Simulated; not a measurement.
## MgPd: 5 runs along one coordinate

System: MgPd (P4/mmm, 2 atoms in the cell).
Method: DFT PBEsol, scalar-relativistic, plane waves, PAW, no spin polarisation.

The 5 runs differ only in the geometry, by a strain of the cell at fixed fractional positions. Against run 3, the strain is εxx = η and εyy = η. The structure derives from an entry of the Crystallography Open Database.

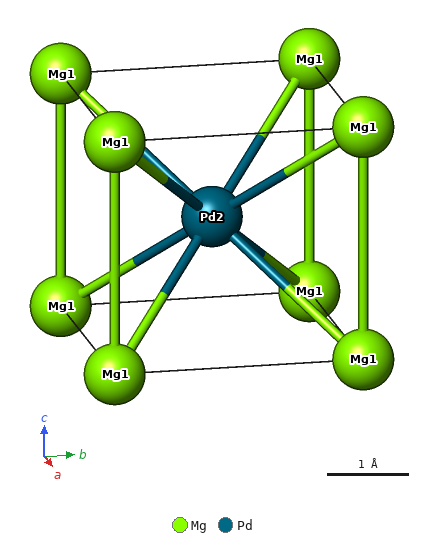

Figure 1. The structure of run 3 (ball-and-stick view of the cell of the calculation, seen slightly off an axis; atoms are numbered from 1 in the order of the input). An atom can appear more than once, as a periodic image.

**Input of run 3**
```yaml
crystal:
  lattice:
    - [3.16, 0.0, 0.0]
    - [0.0, 3.16, 0.0]
    - [0.0, 0.0, 3.002]
  atoms:
    - { symbol: Mg, position: [0.0, 0.0, 0.0] }
    - { symbol: Pd, position: [0.5, 0.5, 0.5] }
basis:
  ecutwfc: 420
kpoints:
  mp_grid: { grid: [16, 16, 16] }
hamiltonian:
  xc: pbesol
scf:
  occupations: { method: gaussian, width: 0.15 }
output:
  forces: true
  stress: true
  eigenvalues: true
```

Command:
```bash
dft run input.yaml --threads 1 --pin off --max-ram 2560MiB --backend cpu --events-out ev --progress --plain --runs-dir out
```

Lattice vectors (Å) and fractional positions of run 3:
```
   3.160000    0.000000    0.000000
   0.000000    3.160000    0.000000
   0.000000    0.000000    3.002000
Mg  0.000000  0.000000  0.000000
Pd  0.500000  0.500000  0.500000
```

Run 4 differs from it as follows:
```diff
-    - [3.16, 0.0, 0.0]
-    - [0.0, 3.16, 0.0]
+    - [3.239, 0.0, 0.0]
+    - [0.0, 3.239, 0.0]
```

**Results, with one run withheld**

```csv
run,strain parameter η (%),"free energy per atom, from the lowest run given (meV)",pressure (GPa)
1,−5.0000,101.00,19.61
2,−2.5000,33.40,10.82
3,0.0000,0.00,3.93
4,2.5000,?,?
5,5.0000,17.31,−5.47
```

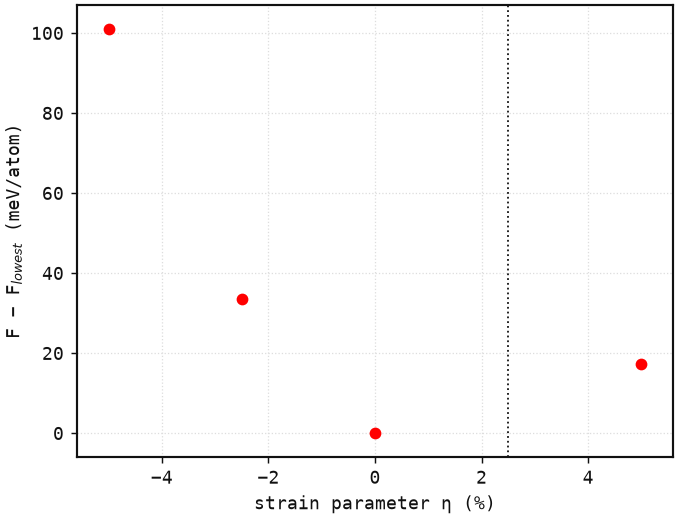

Figure 2. Free energy per atom of the runs given; the dotted line marks run 4.

Fit the runs given and predict run 4.

A quadratic polynomial in the coordinate, fitted to the 4 runs given, misses them by at most 1.35 meV per atom. With x = η + 0.6250, it reads F = 5.1175 − 11.302 x + 2.3998 x² (meV per atom). At run 4 it gives −6.77 meV per atom, and the run itself gives −4.00. The fit has its minimum at η = 1.7298 %. The fit misses that run by 2.77 meV per atom.

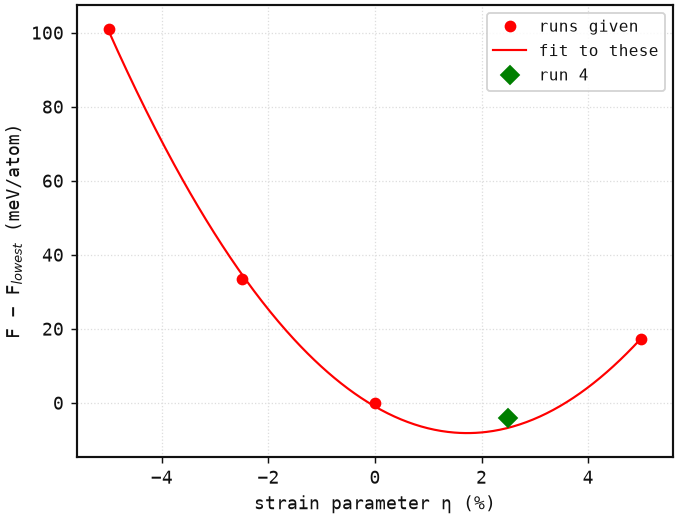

Figure 3. The fit and the withheld run.

**Output, shortened to warnings, some set-up lines, iterations and results (run 4)**
```
Basis set: ecut = 420 eV, 611 PW (Γ), exchange–correlation on 48×48×48 points (8 copies of the dense FFT grid, shifted against one another)
Symmetry: 16 space group operations
k-points: 405 of 4096
Initial density: superposition of atomic densities (neutral atoms: chi_scale 0, normalization atom), corrected by the library's trained network
[...]
SCF iter   1: F=—  HF=-8820.104677 eV  |F-HF|=—  |Δ(HF+E_count)|=         —  Δρ=8.94e-3  dr2=2.59e-2  ethr=1.77e-3  ⟨swp⟩=5.0  Hψ=33661  notcnv=0
SCF iter   2: F=—  HF=-8820.100527 eV  |F-HF|=—  |Δ(HF+E_count)|=   4.15e-3  Δρ=4.43e-3  dr2=7.17e-3  ethr=9.23e-5  ⟨swp⟩=1.1  Hψ=10678  notcnv=0
SCF iter   3: F=—  HF=-8820.098982 eV  |F-HF|=—  |Δ(HF+E_count)|=   1.54e-3  Δρ=4.09e-4  dr2=5.18e-5  ethr=2.56e-5  ⟨swp⟩=2.0  Hψ=8737  notcnv=0
SCF iter   4: F=—  HF=-8820.098958 eV  |F-HF|=—  |Δ(HF+E_count)|=   2.39e-5  Δρ=5.39e-5  dr2=3.81e-7  ethr=1.85e-7  ⟨swp⟩=2.3  Hψ=10423  notcnv=0
SCF iter   5: F=-8820.098958 eV  HF=-8820.098958 eV  |F-HF|=7.95e-9  |Δ(HF+E_count)|=   1.20e-7  Δρ=1.31e-5  dr2=2.74e-8  ethr=1.36e-9  ⟨swp⟩=2.0  Hψ=12490  notcnv=0
SCF iter   6: F=-8820.098958 eV  HF=-8820.098958 eV  |F-HF|=2.66e-10  |Δ(HF+E_count)|=   3.72e-9  Δρ=1.15e-6  dr2=3.07e-10  ethr=9.80e-11  ⟨swp⟩=2.1  Hψ=22976  notcnv=0
SCF 1 converged in 6 iterations: F = -8820.098958 eV  dr2 = 3.07e-10
SCF converged after 6 iterations
Free energy (F): -8820.098958 eV
Harris-Foulkes:  -8820.098958 eV  (|F-HF|=2.66e-10)
Internal energy: -8820.092137 eV  (E = F + TS)
E sigma→0 (E₀):  -8820.095547 eV
Entropy (-TS):   -0.006821 eV (-3.411 meV/atom)
Fermi energy:    13.592181 eV
--- Per-component energies (eV) ---
  E_band       = -525.301419
  E_kinetic    = 592.205857
  E_local      = -3502.549588  (includes V_loc(G=0)·N_el)
  E_nonlocal   = 314.910756
  E_hartree    = 1338.214836
  E_xc         = -197.479593
  E_vxc        = -249.838200  (∫ρ·V_xc dr)
  E_paw        = -3966.099935  (= ΣΔE_a)
  E_vpaw       = -356.460870  (= ΣTr[D̂ρ^β])
  E_aug_tail   = 0.000193  (compensation charges beyond the density's cutoff)
  E_ewald      = -3399.656049
  E_core_change = 0.361386  (= ΣΔE_core)
  E_smearing   = -0.006821  (= −TS)
  E_closure    = -0.000000  (closes the sum)
  Σ components = -8820.098958   (vs F -8820.098958, Δ=0.00e0)
--- Forces (eV/Å), atoms counted from 1 ---
  atom   1  Mg     0.00000000     0.00000000     0.00000000
  atom   2  Pd     0.00000000    -0.00000000    -0.00000000
  max |Σ_I F_I| component: 1.03e-28 eV/Å
--- Stress (GPa, compression-positive) ---
       -1.952915      -0.000000      -0.000000
       -0.000000      -1.952915      -0.000000
       -0.000000      -0.000000      -0.224220
  P = ⅓ Tr σ = -1.3767 GPa (-13.767 kbar)
```

Run times: 5 timed runs behind this (PBEsol single point; inputs of 2 atoms) took 3.5 to 8.9 s of wall time each (median 8.5 s), on one thread of Arm Neoverse V2. The hosts were shared, so the times are rough. The program was a development build.
